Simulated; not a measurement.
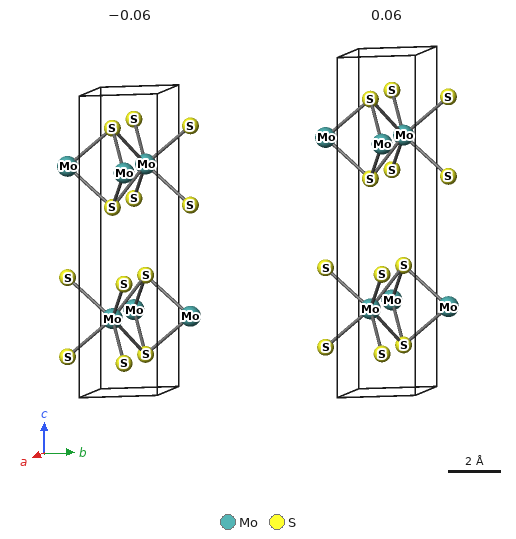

Solid MoS2 (set up in P6_3/mmc), under strain along c alone (the other axes held, atoms relaxed), with energies (extrapolated to zero smearing) counted from the relaxed crystal, which is the row at zero. The picture shows the first and the last member. A ball-and-stick model of the cell of the calculation, seen slightly off an axis.

Computed with an electronic-structure code: DFT PBEsol, scalar-relativistic, plane waves, PAW. Settings: plane-wave cutoff 420 eV; k-point mesh 12 × 12 × 2; occupations gaussian; smearing width 0.02 eV; no spin polarisation; atoms relaxed in a fixed cell; force threshold 0.008 eV/Å.

```csv
strain,energy (meV/atom),a (Å),c (Å),band gap (eV)
−0.06,7.59,3.141,11.830,0.60
−0.04,2.77,3.141,12.082,0.73
−0.02,0.57,3.141,12.333,0.85
0.0,0.00,3.141,12.585,0.97
0.02,0.39,3.141,12.837,1.08
0.04,?,?,?,?
0.06,2.36,3.141,13.340,1.27
```

> Fill in the missing row.

A parabola through three neighbouring rows (0.0, 0.02, 0.06) gives, with Lagrange weights, (−0.3333)(0.00) + (1.0000)(0.39) + (0.3333)(2.36) = 1.18 meV/atom. The calculation gives 1.27 meV/atom (a = 3.141 Å, c = 13.088 Å). The estimate is 0.09 meV/atom too low. For the gap a parabola through the rows 0.0, 0.02, 0.06 gives 1.18 eV, and the calculation 1.18 eV (semilocal gaps, lower than measured ones as a rule).

The whole series:

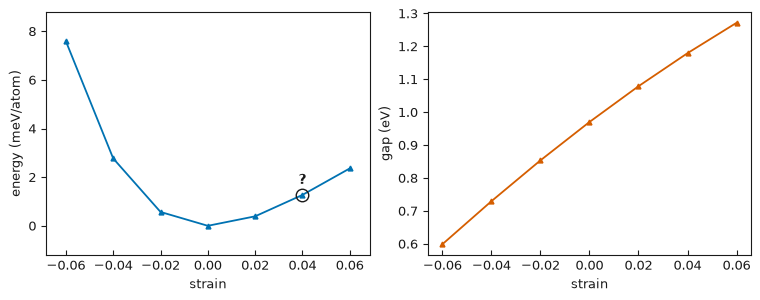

Limits of the set-up: without a dispersion correction the spacing of layers or molecules that only dispersion holds together is unreliable.

Wall time of the runs with 6 atoms in the input, where recorded: PBEsol single point, 12 s; PBEsol relaxation (6 runs), 15 to 27 s each. They ran on one thread of virtual AMD Turin (Zen 5). Launch command: `dft run input.yaml --threads 1 --pin off --max-ram 2560MiB --backend cpu --events-out ev --progress --plain --runs-dir out`. Each time covers all that its run computed. The hosts were shared, so the times are rough. The program was a development build.
